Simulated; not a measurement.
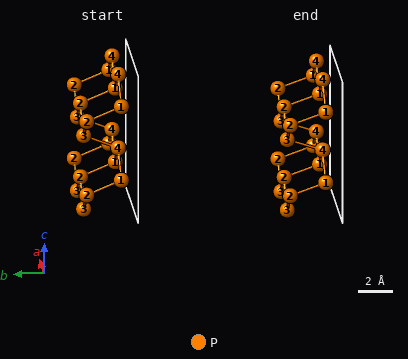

The structure of a crystal of P (set up in Pmna) before (left) and after (right) a relaxation, at one scale.

The picture is a ball-and-stick view of the 2 × 2 repeat of the cell, outlined in the plane, without the vacuum, seen from a free direction.

Theory: DFT PBEsol, scalar-relativistic, plane waves, PAW.

The input:
```yaml
crystal:
  lattice:
    - [3.28372772, 0.0, 0.0]
    - [0.0, 34.85703099, 0.0]
    - [0.0, 0.0, 4.63208471]
  atoms:
    - { symbol: P, position: [0.0, 0.97026143, 0.59215072] }
    - { symbol: P, position: [0.0, 0.02973857, 0.40784928] }
    - { symbol: P, position: [0.5, 0.02973857, 0.09215072] }
    - { symbol: P, position: [0.5, 0.97026143, 0.90784928] }
basis:
  ecutwfc: 420
kpoints:
  mp_grid: { grid: [8, 1, 6] }
hamiltonian:
  xc: pbesol
scf:
  occupations: { method: gaussian, width: 0.02 }
output:
  forces: true
  stress: true
  eigenvalues: true
relax:
  adjacent_minimum: "off"
  f_tol: 0.005
  max_steps: 80
  cell: { stress_tol: 0.05 }
```

Launched with:
```bash
dft run input.yaml --threads 1 --pin off --max-ram 2560MiB --backend cpu --events-out ev --progress --plain --runs-dir out
```

What changed between the two?

The largest moves relative to the structure's centre, 0.047 Å, are those of P1, P2, P3 and P4. P2 goes at 64° to the normal (+b side). In the plane the drawn cell goes a 6.567 → 6.569 Å (0.0 %), c 9.264 → 8.874 Å (−4.2 %). Among the contacts that change: P1–P4 2.199 → 2.214 Å, P1–P2 2.242 → 2.238 Å. The space group stays Pmna (No. 53). Over 4 accepted moves (6 points after the start) the energy falls by 6.8 meV per atom. The largest force component goes from 0.26 to 0.0038 eV/Å. The line search rejected the trial step at point 3 of the run, counted from 0. At 1 point the geometry stayed and the basis and grid were re-selected for the new cell (energy shift of 0.1 meV per atom at most each time).

Limits of the set-up: without a dispersion correction the spacing of layers or molecules that only dispersion holds together is unreliable.
